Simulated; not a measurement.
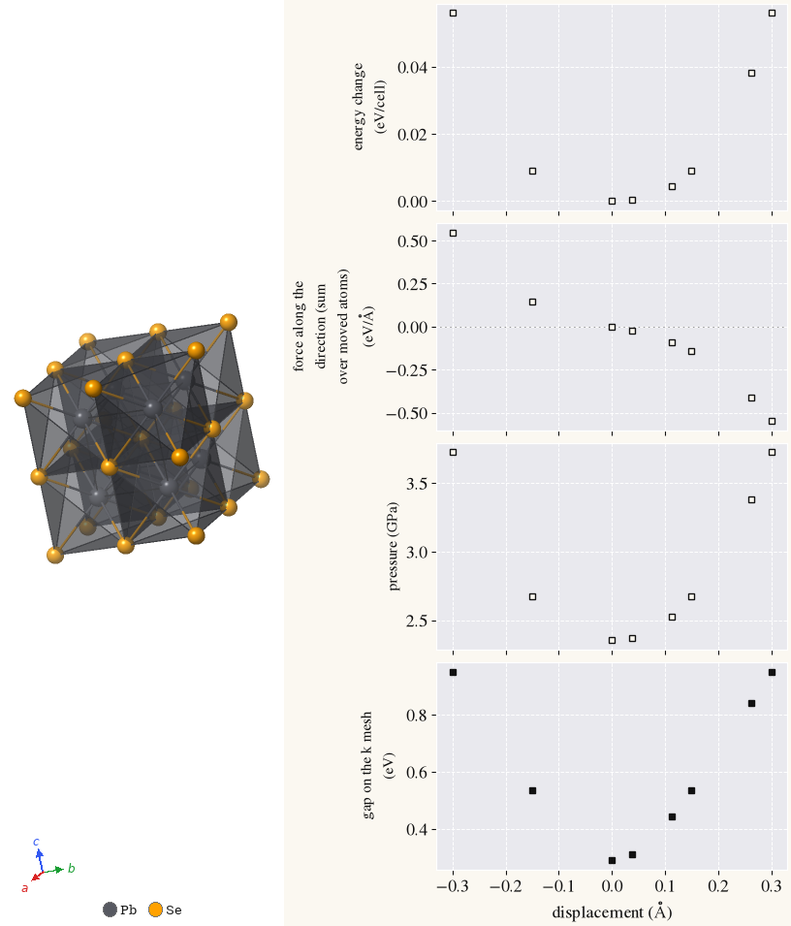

Plotted: energy change, force along the direction (sum over moved atoms), pressure and gap on the k mesh against displacement for PbSe, space group Fm-3m (No. 225). The cell is drawn beside the plot.

The given structure:
```xyz
2
Lattice="0.0000 3.0621 3.0621 3.0621 0.0000 3.0621 3.0621 3.0621 0.0000" Properties=species:S:1:pos:R:3 pbc="T T T"
Pb    0.0000    0.0000    0.0000
Se    3.0621    3.0621    3.0621
```

Method: all atoms of one element of a crystal moved along a line, all else fixed, by plane-wave density functional theory with PAW datasets, free energies less that of the undisturbed cell, pressure positive in compression; scalar-relativistic. Level: PBE, no spin polarisation.

```tsv
setting	value
wave cutoff	420 eV
k mesh	10×10×10
occupations	Gaussian
smearing width	0.03 eV
k shift	(0, 0, 0) (mesh steps)
start	as given
moved element	Se
direction	(1, 0, 0) (Cartesian unit vector)
```

The points at displacement −0.225, −0.075, 0.15 and 0.3 follow from computed ones by symmetry.

The points at displacement −0.2250 Å, −0.0750 Å, 0.0750 Å, 0.1875 Å and 0.2250 Å are left out of the plot. What values does the calculation give there?

| displacement (Å) | energy change (eV/cell) | force along the direction (sum over moved atoms) (eV/Å) | pressure (GPa) | gap on the k mesh (eV) |
| --- | --- | --- | --- | --- |
| −0.2250 | 0.0250 | 0.30 | 3.096 | 0.736 |
| −0.0750 | 0.0018 | 0.05 | 2.428 | 0.367 |
| 0.0750 | 0.0018 | −0.05 | 2.428 | 0.367 |
| 0.1875 | 0.0154 | −0.21 | 2.859 | 0.633 |
| 0.2250 | 0.0250 | −0.30 | 3.096 | 0.736 |

Limits of the calculation: reference crystal is not relaxed.

Timing: 9 of the runs behind this (PBE single point; inputs of 2 atoms) took 4.1 to 10 s of wall time each (median 9.8 s), on one thread of Arm Neoverse V1. Launch command: `dft run input.yaml --threads 1 --pin off --max-ram 2560MiB --backend cpu --events-out ev --progress --plain --runs-dir out`. The hosts were shared with other jobs. The program was a development build.
